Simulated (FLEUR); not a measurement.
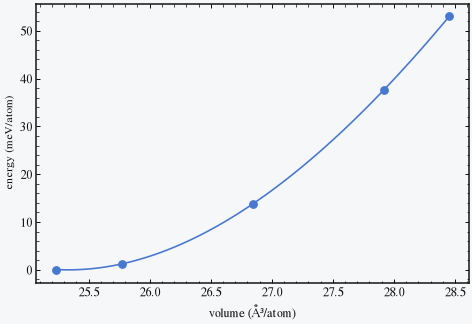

Plotted: energy against volume for Sr₃SnO, space group Pm-3m (No. 221).

The given structure:
```
CELL_PARAMETERS angstrom
5.12000 0.00000 0.00000
0.00000 5.12000 0.00000
0.00000 0.00000 5.12000
ATOMIC_POSITIONS crystal
Sn 0.00000 0.00000 0.00000
Sr 0.50000 0.50000 0.00000
Sr 0.50000 0.00000 0.50000
Sr 0.00000 0.50000 0.50000
O 0.50000 0.50000 0.50000
```

How it was computed, with FLEUR MaX-R8.1 (later development tree): all-electron LAPW DFT, no spin polarisation; energies at scaled volumes of the given cell, shape and fractions fixed, counted from the fit's minimum, third-order Birch-Murnaghan fit. Level: LDA.

```json
{"setting": "k mesh", "value": "5×5×5"}
{"setting": "occupations", "value": "Fermi–Dirac"}
{"setting": "smearing width", "value": "0.05 eV"}
{"setting": "potentials", "value": "all electron"}
{"setting": "program settings", "value": "basis FLAPW, kmax 4.1 1/bohr"}
```

Question: What equilibrium volume and bulk modulus follow from the curve?

Answer: A third-order Birch–Murnaghan fit gives V0 = 25.33 Å³/atom, B0 = 54.3 GPa and B′ = 4.3.

Caveats: the fit and the printed pressures may not fully agree, or the minimum may lie near the end of the range.
